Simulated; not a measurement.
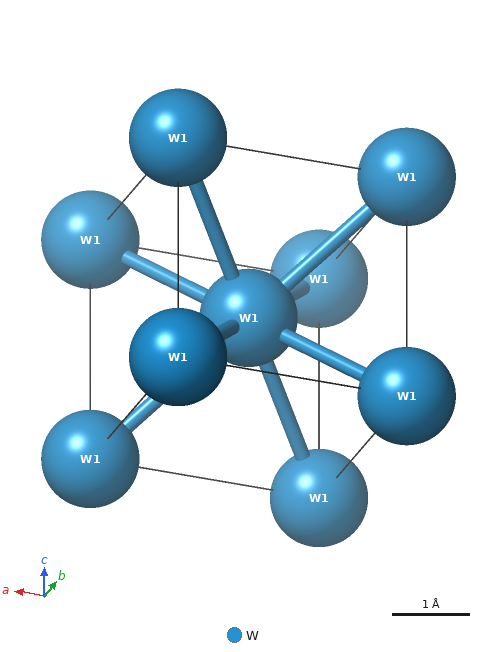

The starting point is a symmetric starting cell of W. A ball-and-stick model of the conventional cell (2 times the calculation's cell), seen from a free direction. Lengths and directions refer to the drawn axes.

All numbers below come from DFT PBE, scalar-relativistic, plane waves, PAW. Set-up: plane-wave cutoff 420 eV; k-point mesh 15 × 15 × 15; occupations gaussian; smearing width 0.1 eV; no spin polarisation.

The variant: The cell is strained by +15.9 % along [1 1 1] and −2.1 % across it (volume +11.1 %), the atoms keeping their fractional coordinates. No relaxation follows. The starting cell wasn't computed here and needn't be at equilibrium, so the pressure needn't be due to the change alone.

**Predict the response.**

The pressure is −22.5 GPa (not all of it need come from the change, since the unchanged cell can be under pressure at this level too). The principal stresses (compression positive) are −38.4 GPa along [1 1 1] and −14.6 GPa across it. All forces vanish by symmetry. Some distances before and after: W–W 2.767 → 2.768 to 3.206 Å. The space group (tolerance 0.01 Å) goes from Im-3m (No. 229) to R-3m (No. 166).

Drawn alike, the variant:

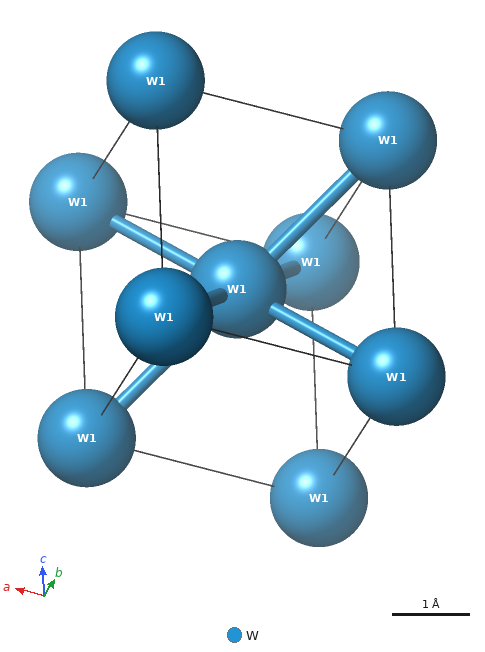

Time and hardware: the PBE single point behind this needed 3.1 s on one thread (processor not recorded). The program was a development build.
